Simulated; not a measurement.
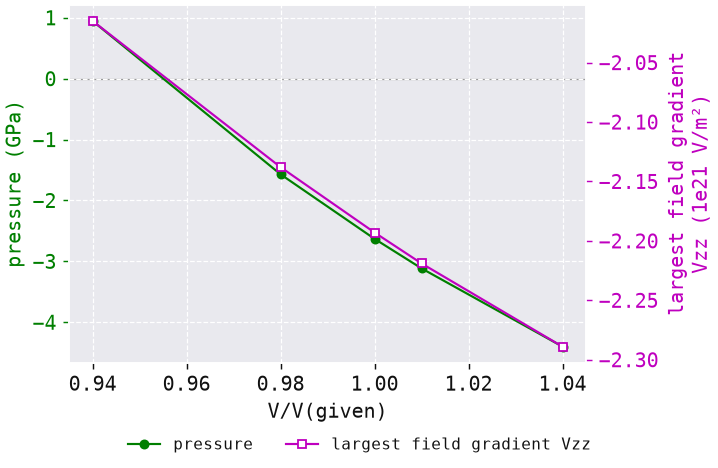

The plot gives the computed pressure and largest field gradient Vzz against V/V(given) for BaSi₂, space group P-3m1 (No. 164).

Cell as given: a = 4.047 Å, b = 4.047 Å, c = 5.330 Å, α = 90.00°, β = 90.00°, γ = 120.00°; 3 atoms.

Computed with an electronic-structure code: periodic Kohn-Sham DFT of a crystal at fixed atoms, scaled to the stated factor times the given cell; pressure positive in compression. Level: LDA.

method all-electron PAW; relativity scalar; k mesh 12×12×8; occupations Fermi–Dirac; smearing width 0.08 eV; nucleus Gaussian.

V(given) is 25.20 Å³/atom.

Q: What does the pressure do across the range?

A: It falls from 0.947 GPa at V/V(given) 0.94 to −4.401 GPa at 1.04, and changes sign near 0.96.

Q: Read off the course of the largest field gradient Vzz.

A: It falls from −2.015 1e21 V/m² at V/V(given) 0.94 to −2.289 1e21 V/m² at 1.04.

Note: field gradient without spin-orbit coupling on heavy atoms; no gap: field gradients move with the k mesh; no spin-orbit coupling on heavy atoms; shape and atomic fractions are frozen while scaling, which makes layered, chain and framework solids too stiff.

Run times: 5 timed runs behind this (inputs of 3 atoms) took 9.7 to 14 s of wall time each (median 10 s), on one thread of Intel Xeon 6975P-C (Granite Rapids). Launch command: `dft run input.yaml --threads 1 --pin off --max-ram 4096MiB --backend cpu --events-out ev --progress --plain --runs-dir out`. The hosts were shared, so the times are rough. The program was a development build.
